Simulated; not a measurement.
TiSi2

The calculation's input:

```
crystal:
  lattice:
    - [-1.7738039272, -6.7803428764, 3.5792221412]
    - [-1.7738039272, 6.7803428764, 3.5792221412]
    - [-7.0952157089, 0.0, -3.5792221412]
  atoms:
    - { symbol: Ti, position: [0.996818948, 0.203181052, 0.45] }
    - { symbol: Ti, position: [0.396818948, 0.603181052, 0.25] }
    - { symbol: Ti, position: [0.796818948, 0.003181052, 0.05] }
    - { symbol: Ti, position: [0.196818948, 0.403181052, 0.85] }
    - { symbol: Ti, position: [0.596818948, 0.803181052, 0.65] }
    - { symbol: Ti, position: [0.003181052, 0.796818948, 0.55] }
    - { symbol: Ti, position: [0.403181052, 0.196818948, 0.35] }
    - { symbol: Ti, position: [0.803181052, 0.596818948, 0.15] }
    - { symbol: Ti, position: [0.203181052, 0.996818948, 0.95] }
    - { symbol: Ti, position: [0.603181052, 0.396818948, 0.75] }
    - { symbol: Si, position: [0.6591475243, 0.5408524757, 0.45] }
    - { symbol: Si, position: [0.0591475243, 0.9408524757, 0.25] }
    - { symbol: Si, position: [0.4591475243, 0.3408524757, 0.05] }
    - { symbol: Si, position: [0.8591475243, 0.7408524757, 0.85] }
    - { symbol: Si, position: [0.2591475243, 0.1408524757, 0.65] }
    - { symbol: Si, position: [0.3408524757, 0.4591475243, 0.55] }
    - { symbol: Si, position: [0.7408524757, 0.8591475243, 0.35] }
    - { symbol: Si, position: [0.1408524757, 0.2591475243, 0.15] }
    - { symbol: Si, position: [0.5408524757, 0.6591475243, 0.95] }
    - { symbol: Si, position: [0.9408524757, 0.0591475243, 0.75] }
    - { symbol: Si, position: [0.3498281361, 0.8501718639, 0.45] }
    - { symbol: Si, position: [0.7498281361, 0.2501718639, 0.25] }
    - { symbol: Si, position: [0.1498281361, 0.6501718639, 0.05] }
    - { symbol: Si, position: [0.5498281361, 0.0501718639, 0.85] }
    - { symbol: Si, position: [0.9498281361, 0.4501718639, 0.65] }
    - { symbol: Si, position: [0.6501718639, 0.1498281361, 0.55] }
    - { symbol: Si, position: [0.0501718639, 0.5498281361, 0.35] }
    - { symbol: Si, position: [0.4501718639, 0.9498281361, 0.15] }
    - { symbol: Si, position: [0.8501718639, 0.3498281361, 0.95] }
    - { symbol: Si, position: [0.2501718639, 0.7498281361, 0.75] }
basis:
  ecutwfc: 420
  xc_grid: 2
kpoints:
  mp_grid: { grid: [4, 4, 3], shift: [0.5, 0.5, 0.0] }
hamiltonian:
  xc: pbe
scf:
  occupations: { method: gaussian, width: 0.1 }
output:
  forces: true
  stress: true
  eigenvalues: true
  write_density: true
  write_potential: true
  elf: true
  volumetric_format: npy
```

Run with:

```sh
dft run input.yaml --threads 4 --pin off --max-ram 10240MiB --backend cpu --events-out ev --progress --plain --runs-dir out
```

Space group Cmcm; a cell that goes back to a database of computed crystals (as listed there, or changed since), not necessarily the ambient phase; computed without spin polarisation.

Level of theory: DFT PBE, scalar-relativistic, plane waves, PAW.

### What can the converged valence pseudo-density and electron localisation function tell about the bonding?

Si–Si (2.52 Å): ρ at the midpoint is about 0.39 e/Å³; the ELF peaks at about 0.75 between the atoms.

### Does the calculation make it a metal, or give it a gap?

It is metallic or semimetallic at this level of theory: no gap opens.

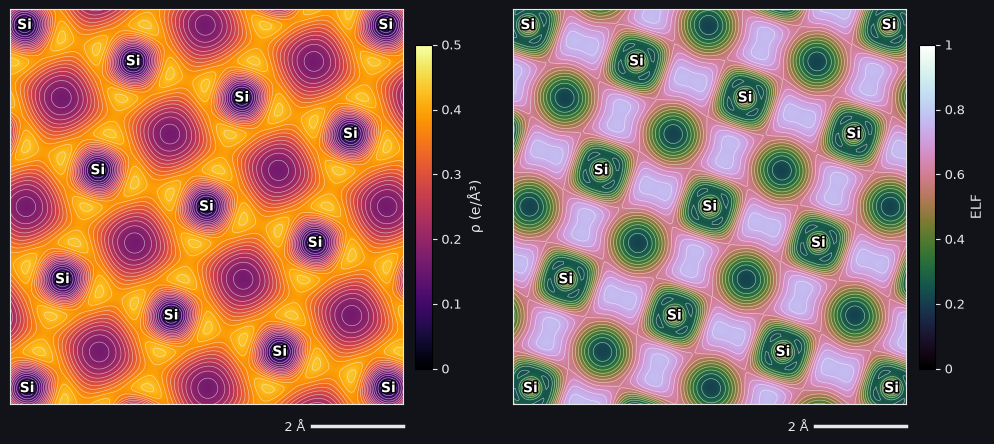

Computed valence pseudo-density and electron localisation function on the (11̄0) plane of the calculation cell, in this order. 

In a PAW calculation such maps are meaningful between the atoms, not at the nuclei.

Timing: the PBE single point behind this (30 atoms in its input) took 11 s of wall time on 4 threads of Intel Xeon 6975P-C (Granite Rapids), with a peak memory of 1.9 GiB. The host was shared with other jobs. The program was a development build.
